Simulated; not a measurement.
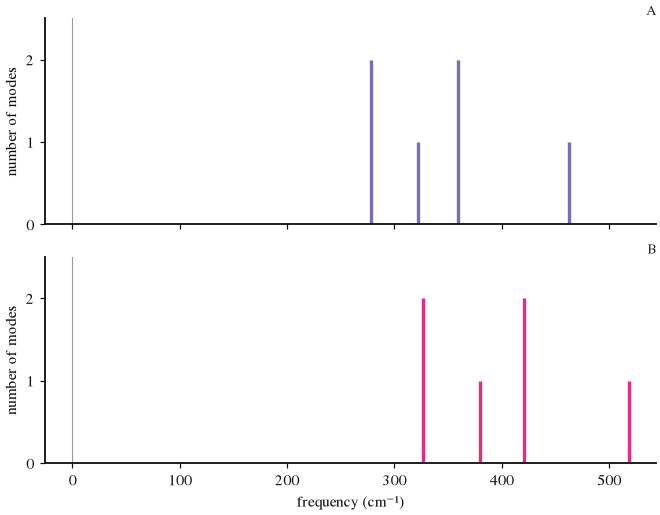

The figure compares two calculations of the zone-centre optical phonon frequencies (the three acoustic modes are left out). The first is for Si₂W, space group I4/mmm (No. 139).

Cell as given: a = 4.480 Å, b = 4.480 Å, c = 4.480 Å, α = 138.56°, β = 138.56°, γ = 60.04°; 3 atoms.

Calculation: harmonic phonon frequencies at the zone centre with atoms at rest in the given cell, without the long-range term of polar modes, the three translations left out, imaginary frequencies are negative; plane waves with PAW datasets, Γ-centred k mesh. Level: PBEsol, no spin polarisation.

wave cutoff 420 eV; k mesh 18×18×18; occupations Fermi–Dirac; smearing width 0.15 eV; pressure 7 GPa; phonon method linear response.

In the second, the cell is compressed by 8.5 % in volume, to 11.88 Å³/atom, with shape and atoms relaxed (pressure 35 GPa against 7). The second calculation uses k mesh 20×20×20.

Which of A and B is the second calculation, and what did the change do?

Answer. B. The highest mode rises from 462.3 to 518.2 cm⁻¹ (+12 %) and the lowest optical mode rises from 278.0 to 326.8 cm⁻¹ (+18 %). The shift of the highest mode amounts to a Grüneisen parameter of 1.28.

For both, limits of the calculation: metal sensitive to the k mesh.

Run times: of two timed runs behind this (PBEsol phonon), the shorter needed 2.2 min of wall time and the longer 3.1 min, on one thread of Intel Xeon 6975P-C (Granite Rapids). Launch command: `dft run input.yaml --threads 1 --pin off --max-ram 3072MiB --backend cpu --events-out ev --progress --plain --runs-dir out`. The hosts were shared, so the times are rough. The program was a development build.
